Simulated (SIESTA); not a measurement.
## MgS: 7 runs along one coordinate

System: MgS (2 atoms in the cell).
Method: Kohn-Sham DFT of a periodic cell, PBE, PseudoDojo 0.4 standard, converted to PSML, no spin polarisation (SIESTA 5.4.2).

The 7 runs differ only in the geometry, by an even scaling of the cell at fixed fractional positions. The structure derives from an entry of the Crystallography Open Database.

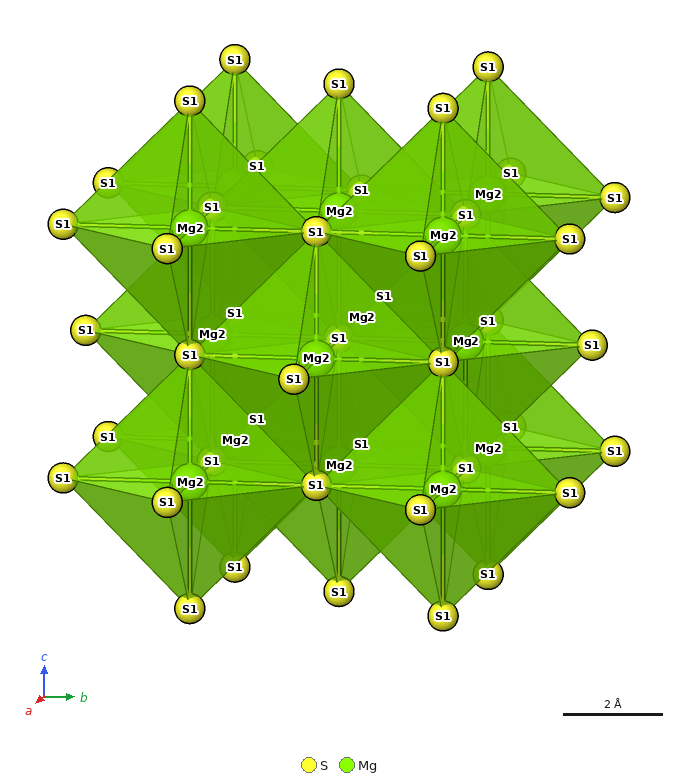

Figure 1. The structure of run 4 (polyhedral view of the cell 4 times as large as that of the calculation, set on its symmetry axes, seen slightly off an axis; polyhedra are completed across the faces of the cell; atoms are numbered from 1 in the order of the input). An atom can appear more than once, as a periodic image.

### Input of run 4
```
SystemName                      Niningerite
SystemLabel                     MgS
NumberOfSpecies                 2
NumberOfAtoms                   2
%block ChemicalSpeciesLabel
  1  16 S
  2  12 Mg
%endblock ChemicalSpeciesLabel

LatticeConstant                 1.0 Ang
%block LatticeVectors
     0.0000000000     2.6016500000     2.6016500000
     2.6016500000     0.0000000000     2.6016500000
     2.6016500000     2.6016500000     0.0000000000
%endblock LatticeVectors
AtomicCoordinatesFormat         Ang
%block AtomicCoordinatesAndAtomicSpecies
     2.6016500000     2.6016500000     2.6016500000  1
     0.0000000000     0.0000000000     0.0000000000  2
%endblock AtomicCoordinatesAndAtomicSpecies

%block kgrid.MonkhorstPack
    9   0   0  0.0
    0   9   0  0.0
    0   0   9  0.0
%endblock kgrid.MonkhorstPack
XC.Functional                   GGA
XC.Authors                      PBE
PAO.BasisSize                   DZP
PAO.EnergyShift                 0.003 Ry
Mesh.Cutoff                     800 Ry
OccupationFunction              FD
ElectronicTemperature           0.05 eV
MaxSCFIterations                120
SCF.MustConverge                false
SCF.Mixer.Method                Pulay
SCF.Mixer.Weight                0.25
SCF.Mixer.History               8
SCF.DM.Tolerance                5.0e-05
SCF.H.Tolerance                 1.0e-03 eV
WriteForces                     true
Charge.Mulliken                 end
%block PAO.Basis
  Mg 4
  n=2 0 2
    2.604 0.000
  n=3 0 2
    8.245 0.000
  n=2 1 2
    2.943 0.000
  n=3 1 1
    8.245
%endblock PAO.Basis
```

Command:
```bash
siesta < MgS.fdf > MgS.out 2>&1
```

Lattice vectors (Å) and fractional positions of run 4:
```
   0.000000    2.601650    2.601650
   2.601650    0.000000    2.601650
   2.601650    2.601650    0.000000
S   0.500000  0.500000  0.500000
Mg  0.000000  0.000000  0.000000
```

Run 2 differs from it as follows:
```diff
-     0.0000000000     2.6016500000     2.6016500000
-     2.6016500000     0.0000000000     2.6016500000
-     2.6016500000     2.6016500000     0.0000000000
+     0.0000000000     2.5664882573     2.5664882573
+     2.5664882573     0.0000000000     2.5664882573
+     2.5664882573     2.5664882573     0.0000000000
-     2.6016500000     2.6016500000     2.6016500000  1
+     2.5664882573     2.5664882573     2.5664882573  1
```

### Results, with one run withheld

```csv
run,volume per atom (Å³),"free energy per atom, from the lowest run given (meV)",pressure (GPa),gap on the mesh (eV)
1,16.553,48.87,9.37,2.96
2,16.905,?,?,?
3,17.257,17.12,5.16,2.89
4,17.609,7.82,3.35,2.85
5,17.962,2.21,1.77,2.81
6,18.314,0.00,0.28,2.77
7,18.666,0.93,−1.12,2.73
```

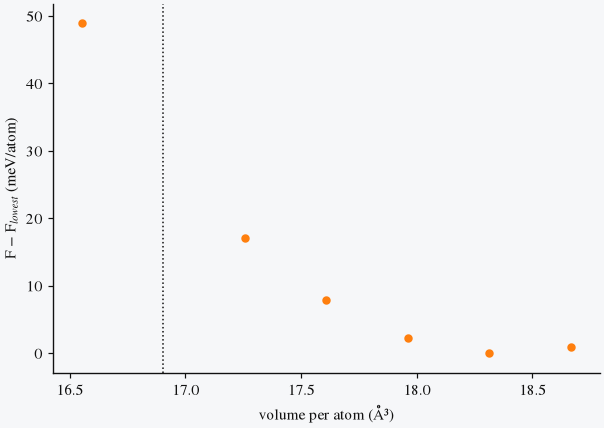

Figure 2. Free energy per atom of the runs given; the dotted line marks run 2.

What should run 2 give?

A cubic polynomial in V^(−2/3) (the Birch–Murnaghan form), fitted to the 6 runs given, misses them by at most 0.03 meV per atom. With x = V^(−2/3) − 0.14722 Å⁻², it reads F = 5.9469 + 3282.9 x + 4.5309e+05 x² + 6.048e+05 x³ (meV per atom). At run 2 it gives 30.68 meV per atom, and the run itself gives 30.65. The slope of the fit gives a pressure −dF/dV of 7.18 GPa there, and the run prints 7.22 GPa. The fit has its minimum at 18.382 Å³ per atom, where V d²F/dV² gives 71.3 GPa: the bulk modulus at this level, since symmetry fixes the shape and the positions. The gap on the mesh goes, without turning, from 2.96 eV in run 1 to 2.73 eV in run 7; run 2 has 2.93 eV. These are gaps of this functional on this mesh, which can miss the band edges; they aren't the measured gap.

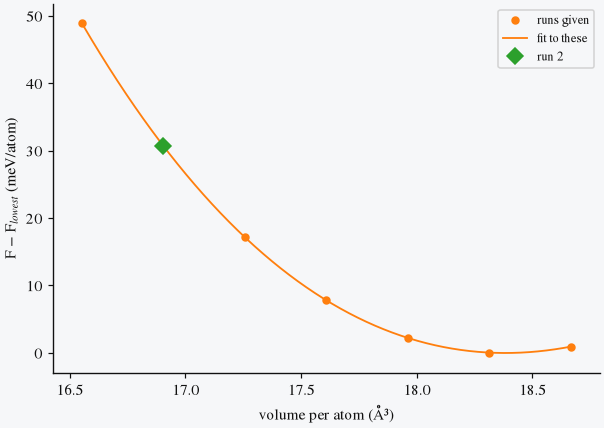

Figure 3. The fit and the withheld run.

### Some lines of the output (run 2)
```
[...]
outcell: Cell volume (Ang**3)        :     33.8102
stepf: Fermi-Dirac step function
siesta: Etot    =     -1918.399089
siesta: FreeEng =     -1918.399089
        iscf     Eharris(eV)        E_KS(eV)     FreeEng(eV)     dDmax    Ef(eV) dHmax(eV)
siesta: E_KS(eV) =            -1918.8090
siesta: E_KS - E_eggbox =     -1918.8090
siesta: Etot    =     -1918.809049
siesta: FreeEng =     -1918.809049
siesta:         Fermi =      -4.545708
siesta: Cell volume =         33.810208 Ang**3
    Orbital volume contribution        =           1.628222 eV
```

Notes: Points of doubt noted for this run: mulliken charges mean little with such far-reaching orbitals. With a small basis of atomic orbitals these values can differ much from converged plane-wave results.

Cost: 7 timed runs behind this (PBE single point; inputs of 2 atoms) took 21 to 24 s of wall time each (median 22 s), on one thread of Arm Neoverse V1. Launch command of the longest: `siesta MgS.fdf > MgS.out 2>&1`. The hosts were shared with other jobs.
